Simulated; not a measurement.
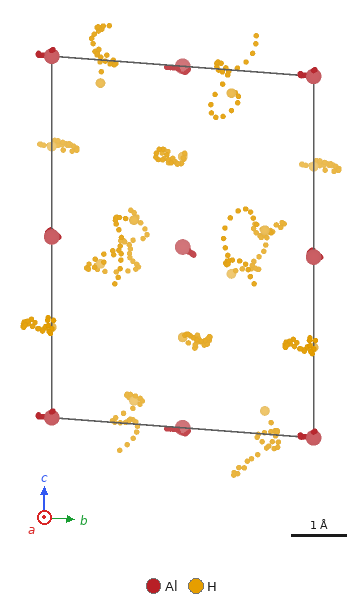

Molecular dynamics of a 16-atom cell of AlH3 (set up in R-3c), 75 fs long. Dots mark each atom's position at evenly spaced times, in the colour of its element; spheres stand at the starting positions. Seen along the a axis in the simulation cell.

Method: DFT PBE, scalar-relativistic, plane waves, PAW. Settings: plane-wave cutoff 420 eV; k-point mesh 2 × 2 × 2; Fermi-Dirac smearing 0.155 eV; volume 1.06 times that of the reference cell; constant energy (NVE); velocities drawn for 1800 K; time step 0.5 fs.

> Describe the motion.

In the second half of the run the atoms are, in the root-mean-square, this far from where they began (common drift taken out): H 1.00 Å, Al 0.18 Å. The run lasts only 75 fs, too short to tell vibration from diffusion.

The run took roughly 100 core-seconds on a shared host.
